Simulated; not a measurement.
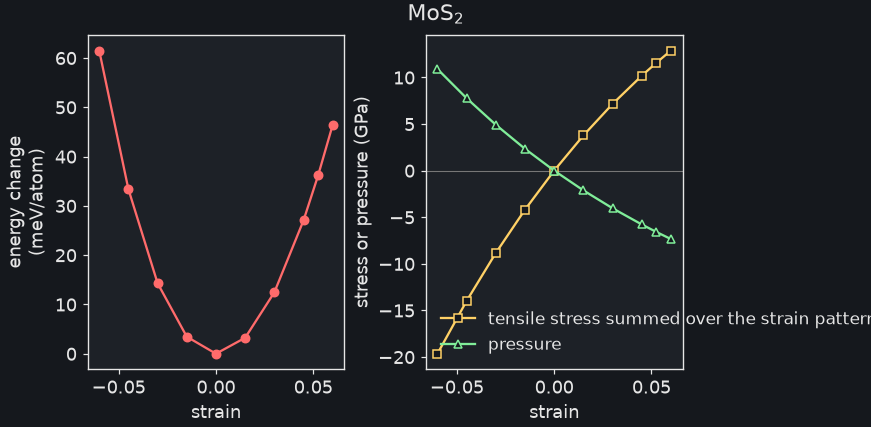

How it was computed, with an electronic-structure code: homogeneous strain of a crystal along one Voigt pattern with engineering shear, fractional coordinates fixed, by plane-wave density functional theory with PAW datasets, free energies less that of the undisturbed cell, pressure positive in compression; scalar-relativistic. Level: PBEsol, no spin polarisation.

wave cutoff 420 eV; k mesh 12×12×2; occupations Gaussian; smearing width 0.05 eV; k shift (0, 0, 0) (mesh steps); start relaxed; strain pattern (0, 1, 0, 0, 0, 0) (xx yy zz yz xz xy with engineering shear).

The given structure:
```
CELL_PARAMETERS angstrom
3.14143 0.00000 0.00000
-1.57072 2.72056 0.00000
0.00000 0.00000 12.57882
ATOMIC_POSITIONS crystal
Mo 0.33333 0.66667 0.25000
Mo 0.66667 0.33333 0.75000
S 0.33333 0.66667 0.62605
S 0.66667 0.33333 0.12605
S 0.33333 0.66667 0.87395
S 0.66667 0.33333 0.37395
```

Caption: Energy change, tensile stress summed over the strain pattern and pressure against strain for MoS₂, space group P6_3/mmc (No. 194).

The energy rises on both sides of the starting structure, which is therefore the lowest of these points. The energy change is 61.50 meV/atom at strain −0.0600 and 46.44 meV/atom at 0.0600; the lowest computed point is at strain 0.0000 (0.00 meV/atom), in a single well. The tensile stress summed over the strain pattern rises from −19.6 GPa at strain −0.0600 to 12.9 GPa at 0.0600, and changes sign near 0.000. The pressure falls from 10.9 GPa at strain −0.0600 to −7.3 GPa at 0.0600, and changes sign near 0.000. The slope of stress against strain at the start, which at zero pressure is the clamped-ion constant C22, is 265 GPa.

Time and hardware: 10 of the runs behind this (PBEsol single point; inputs of 6 atoms) needed 4.8 to 13 s of wall time each (median 10 s), on one thread of Intel Xeon Platinum 8488C (Sapphire Rapids). Launch command: `dft run input.yaml --threads 1 --pin off --max-ram 2560MiB --backend cpu --events-out ev --progress --plain --runs-dir out`. The hosts were shared, so the times are rough. The program was a development build.
